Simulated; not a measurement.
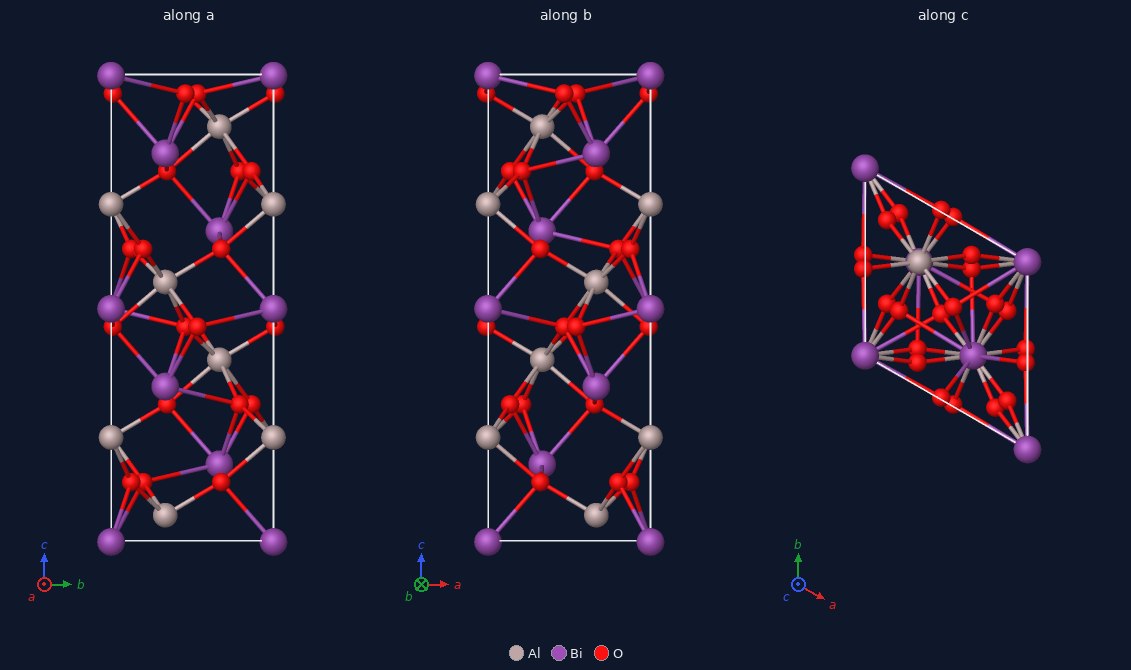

An orthographic ball-and-stick view of the structure, along the a axis, along the b axis and along the c axis. One conventional unit cell is framed, with atoms on its boundary repeated.

The cell is given by a = 5.372 Å, b = 5.372 Å, c = 13.357 Å, α = 90.00°, β = 90.00°, γ = 120.00°.

A stick is drawn for Al–O up to 2.36 Å, Bi–O up to 2.78 Å (cut-off distances).

The composition is AlBiO₃.

Question: Give the crystal system and centring.

Answer: Rhombohedral (trigonal R) lattice; the crystal system is trigonal.

Question: Give the coordination environment of Al.

Answer: Six O in a distorted octahedral arrangement at about 1.9 to 2.0 Å.

Question: In how many dimensions do the bonds extend?

Answer: The bonds build a three-dimensional framework.

The model was built from a structure listed in the Materials Project. Earlier steps of the study may have refined or changed the cell and positions. A calculation with the program used it as input.

At this level of theory the cell isn't at rest (compressed, at 6 GPa), so its distances can differ from those at equilibrium, the more so the softer the solid.

Time and hardware: the PBE band structure behind this (10 atoms in its input) needed 17 s of wall time on 4 threads of Intel Xeon at 2.5 GHz (Skylake/Cascade Lake), with a peak memory of 0.59 GiB. The host was shared, and the program was a development build.
